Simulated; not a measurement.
System: TaN (space group Fm-3m).

Computed with an electronic-structure code: plane-wave DFT, no spin polarisation; energies at scaled volumes of the given cell, shape and fractions fixed, counted from the fit's minimum, third-order Birch-Murnaghan fit. All runs: no spin polarisation.

```csv
setting,value
occupations,Fermi–Dirac
smearing width,0.05 eV
potentials,built-in PAW
```

Settings that differ: PBE0: density cutoff 1680 eV, wave cutoff 420 eV, k mesh 6×6×6; r2SCAN: density cutoff 2000 eV, wave cutoff 500 eV, k mesh 10×10×10.

Predict the pressure against volume, with one curve for each functional. The cases: PBE0; r2SCAN.

The fitted equilibrium volumes, smallest first, are PBE0 10.523, r2SCAN 10.618 Å³/atom. The fitted bulk moduli, smallest first, are r2SCAN 351.9, PBE0 366.5 GPa. For PBE0, the pressure falls from 13.72 GPa at volume 10.16 Å³/atom to −25.92 GPa at 11.46 Å³/atom, and changes sign near 10.53 Å³/atom. For r2SCAN, the pressure falls from 16.89 GPa at volume 10.16 Å³/atom to −22.74 GPa at 11.46 Å³/atom, and changes sign near 10.62 Å³/atom.

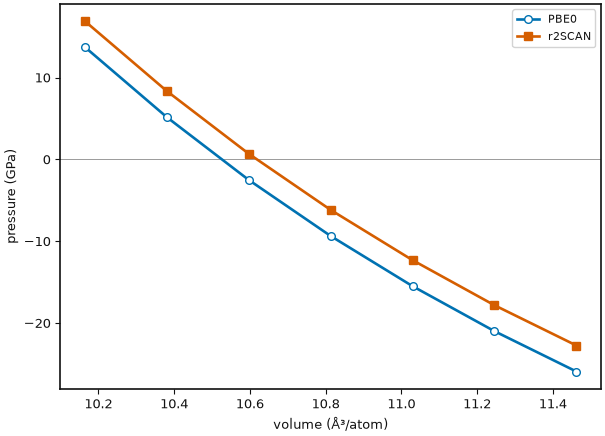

Cost: 16 timed runs behind this (inputs of 2 atoms) took 1.9 to 77 s of wall time each (median 10 s), on 1 to 2 threads of Arm Neoverse V1 or Intel Xeon at 2.3 GHz. The hosts were shared, and the program was a development build.
